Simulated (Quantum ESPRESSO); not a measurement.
**Energy of Re along an even scaling of the cell**

System: Re (P6₃/mmc, 4 atoms in the cell).
Method: Kohn-Sham DFT of a periodic cell, PBEsol, GBRV 1.5 PBEsol, no spin polarisation (Quantum ESPRESSO 7.5).

The 7 runs differ only in the geometry, by an even scaling of the cell at fixed fractional positions. The structure derives from a Materials Project entry.

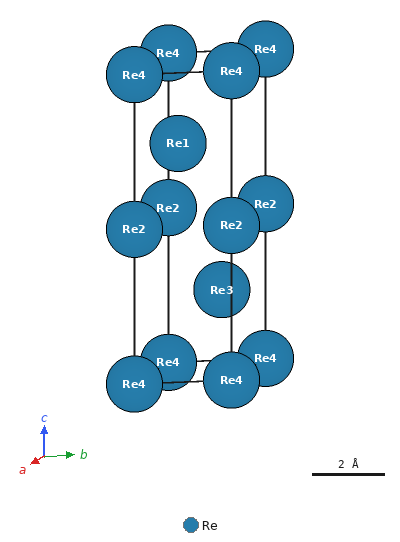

Figure 1. The structure of run 4 (spheres-only view of the cell of the calculation, seen slightly off an axis; atoms are numbered from 1 in the order of the input).

**Input of run 4**
```
&CONTROL
  calculation = 'scf'
  prefix = 'pwscf'
  outdir = './tmp'
  pseudo_dir = './pseudo'
  tprnfor = .true.
  tstress = .true.
  disk_io = 'low'
/
&SYSTEM
  ibrav = 0
  celldm(1) = 8
  nat = 4
  ntyp = 1
  ecutwfc = 45
  ecutrho = 360
  nbnd = 40
  occupations = 'smearing'
  smearing = 'fd'
  degauss = 0.00367493
/
&ELECTRONS
  conv_thr = 8d-10
  electron_maxstep = 120
  mixing_beta = 0.5
/
ATOMIC_SPECIES
Re   186.2070 re_pbesol_v1.2.uspp.F.UPF
CELL_PARAMETERS alat
  0.6534643161360   0.0000000000000   0.0000000000000
 -0.3267321580562   0.5659166982342   0.0000000000000
  0.0000000000000   0.0000000000000   2.1114961528546
ATOMIC_POSITIONS crystal
Re     0.6666666667    0.3333333333    0.7500000000
Re     0.0000000000    0.0000000000    0.5000000000
Re     0.3333333333    0.6666666667    0.2500000000
Re     0.0000000000    0.0000000000    0.0000000000
K_POINTS automatic
11 11 3 0 0 0
```

**File pp_density.in of run 4**
```
&INPUTPP
  prefix = 'pwscf'
  outdir = './tmp'
  filplot = 'density.dat'
  plot_num = 0
/
&PLOT
  nfile = 1
  filepp(1) = 'density.dat'
  iflag = 3
  output_format = 6
  fileout = 'density.cube'
/
```

**File pp_potential.in of run 4**
```
&INPUTPP
  prefix = 'pwscf'
  outdir = './tmp'
  filplot = 'potential.dat'
  plot_num = 11
/
&PLOT
  nfile = 1
  filepp(1) = 'potential.dat'
  iflag = 3
  output_format = 6
  fileout = 'potential.cube'
/
```

Command:
```bash
OMP_NUM_THREADS=1 mpirun -n 2 pw.x -nk 2 -in pw.in > pw.out
OMP_NUM_THREADS=1 mpirun -n 1 pp.x -in pp_density.in > pp_density.out
OMP_NUM_THREADS=1 mpirun -n 1 pp.x -in pp_potential.in > pp_potential.out
```

Lattice vectors (Å) and fractional positions of run 4:
```
   2.766387    0.000000    0.000000
  -1.383194    2.395762    0.000000
   0.000000    0.000000    8.938845
Re  0.666667  0.333333  0.750000
Re  0.000000  0.000000  0.500000
Re  0.333333  0.666667  0.250000
Re  0.000000  0.000000  0.000000
```

Run 6 has the same physical settings and fractional positions; its lattice vectors (Å) are:
```
   2.802791    0.000000    0.000000
  -1.401396    2.427289    0.000000
   0.000000    0.000000    9.056475
```

**Results, with one run withheld**

```csv
run,volume per atom (Å³),"free energy per atom, from the lowest run given (meV)",pressure (GPa)
1,13.922,35.88,18.83
2,14.218,9.61,9.34
3,14.515,0.00,0.81
4,14.811,5.34,−6.84
5,15.107,24.08,−13.69
6,15.403,?,?
7,15.699,96.27,−25.29
```

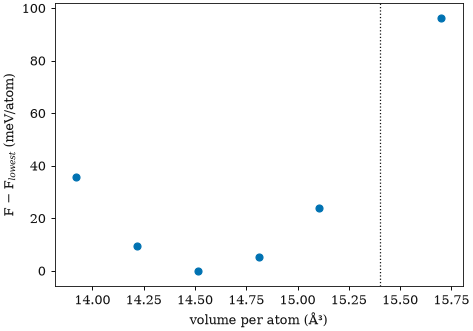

Figure 2. Free energy per atom of the runs given; the dotted line marks run 6.

What should run 6 give?

A cubic polynomial in V^(−2/3) (the Birch–Murnaghan form), fitted to the 6 runs given, misses them by at most 0.01 meV per atom. With x = V^(−2/3) − 0.16670 Å⁻², it reads F = 1.517 − 3046 x + 1.4148e+06 x² + 1.5983e+06 x³ (meV per atom). At run 6 it gives 54.80 meV per atom, and the run itself gives 54.82. The slope of the fit gives a pressure −dF/dV of −19.64 GPa there, and the run prints −19.81 GPa. The two needn't agree exactly: the fit is approximate, and the printed stress carries an error of its own. The fit has its minimum at 14.552 Å³ per atom, where V d²F/dV² gives 391 GPa. Cell shape and fractional positions are held, so this is the stiffness under even scaling; the relaxed bulk modulus wasn't computed.

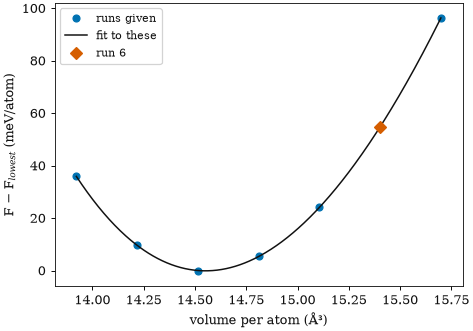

Figure 3. The fit and the withheld run.

**Some lines of the output (run 6)**
```
[...]
     number of k points=    32  Fermi-Dirac smearing, width (Ry)=  0.0037
     total energy              =    -761.37444623 Ry
     total energy              =    -761.48355832 Ry
     total energy              =    -761.48692823 Ry
     total energy              =    -761.49255956 Ry
     total energy              =    -761.49273254 Ry
     total energy              =    -761.49281220 Ry
     total energy              =    -761.49281281 Ry
     total energy              =    -761.49281288 Ry
     the Fermi energy is    23.0071 ev
!    total energy              =    -761.49281288 Ry
     The total energy is F=E-TS. E is the sum of the following terms:
     Computing stress (Cartesian axis) and pressure
          total   stress  (Ry/bohr**3)                   (kbar)     P=     -198.12
```

Notes on the run: negative rho. Spin–orbit coupling is left out, which matters for Re.

Time and hardware: 7 timed runs behind this (PBEsol single point; inputs of 4 atoms) needed 22 to 26 s of wall time each (median 23 s), on 2 MPI ranks of Intel Xeon 6975P-C (Granite Rapids). The hosts were shared with other jobs, which can slow a run.
